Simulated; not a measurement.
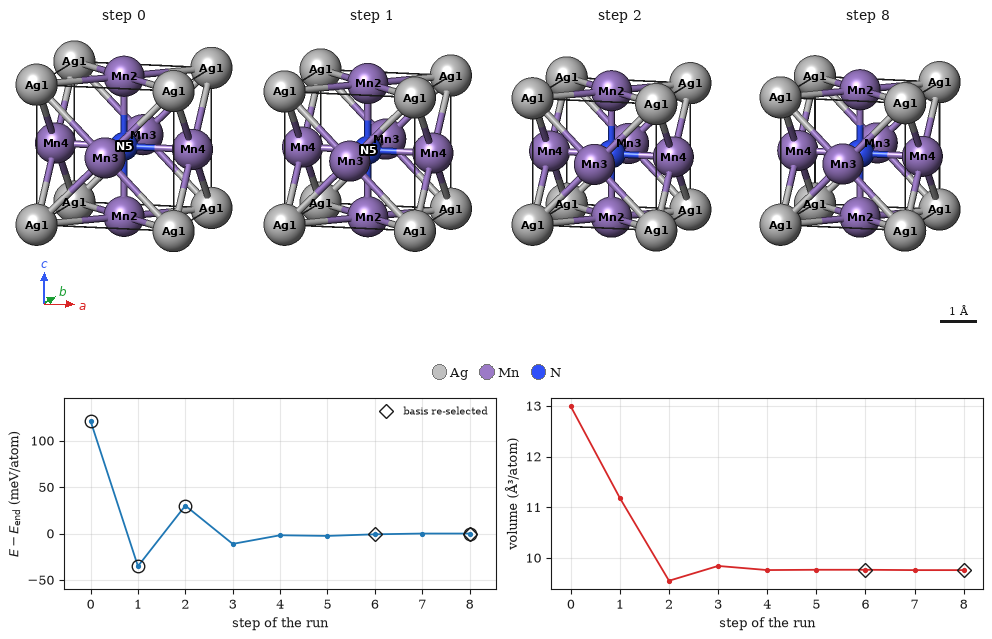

Frames of a relaxation of crystalline Mn3AgN (set up in Pm-3m), marked on the history of the run. Style: ball-and-stick. Shown: the cell of the calculation, slightly off an axis.

The run lets cell and atoms move.

All numbers below come from Kohn-Sham DFT of a periodic cell, LDA, built-in PAW.

Input file:
```yaml
crystal:
  lattice:
    - [4.0195, 0.0, 0.0]
    - [0.0, 4.0195, 0.0]
    - [0.0, 0.0, 4.0195]
  atoms:
    - { symbol: Ag, position: [0.0, 0.0, 0.0] }
    - { symbol: Mn, position: [0.5, 0.5, 0.0], spin: 4.0 }
    - { symbol: Mn, position: [0.5, 0.0, 0.5], spin: 4.0 }
    - { symbol: Mn, position: [0.0, 0.5, 0.5], spin: 4.0 }
    - { symbol: "N", position: [0.5, 0.5, 0.5] }
hamiltonian:
  xc: lda
  pseudopotentials: { kind: paw }
magnetization:
  spin_polarized: true
kpoints:
  mp_grid: { grid: [5, 5, 5] }
scf:
  occupations: { method: fermi_dirac, width: 0.05 }
output:
  forces: true
  stress: true
  eigenvalues: true
relax:
  f_tol: 0.01
  max_steps: 40
  cell: { stress_tol: 0.05, p_target: 20.0 }
```

Run as
```bash
dft run input.yaml --threads 2 --pin off --max-ram 5632MiB --backend cpu --events-out ev --progress --plain --runs-dir out
```

Describe the path.

The energy falls by 121 meV per atom in 6 accepted moves (8 points after the start). With the target pressure of 20 GPa, the enthalpy E + pV changes by −525 meV per atom. All forces vanish by symmetry, so only the cell relaxes. Pressure: −17.95 GPa at the start and 20.00 GPa at the end. The SCF was repeated twice at an unchanged geometry on a basis and grid sized afresh for the cell, which shifted the energy by 1.7 meV per atom at most. No atom moves by more than 0.005 Å relative to the cell. The drawn cell changes as follows: a = b = c 4.019 → 3.654 Å (−9.1 %); the volume changes by −24.9 %. Among the contacts that change: Ag1–Mn2 2.842 → 2.584 Å, Mn2–Mn3 2.842 → 2.584 Å, Mn2–N5 2.010 → 1.827 Å. The space group stays Pm-3m (No. 221). The program noted that the starting moments weren't kept. Cost: 28 s on 2 threads of Arm Neoverse V1 (shared host), peak memory 0.37 GiB. From step 0 to 1: volume −13.9 %, energy −156 meV per atom. From step 1 to 2: volume −14.6 %, energy +65.3 meV per atom. From step 2 to 8: volume +2.2 %, energy −30.1 meV per atom.

```csv
step,"E − E(0), meV/atom","pressure, GPa","volume, Å³/atom",note
0,0.00,-17.95,12.988,
1,-156.45,-6.27,11.180,
2,-91.18,28.98,9.547,
3,-132.41,17.10,9.840,
4,-123.09,20.22,9.758,
5,-123.79,20.00,9.764,
6,-122.06,19.74,9.764,"same geometry, new basis"
7,-121.25,20.00,9.757,
8,-121.25,20.00,9.757,"same geometry, new basis"
```
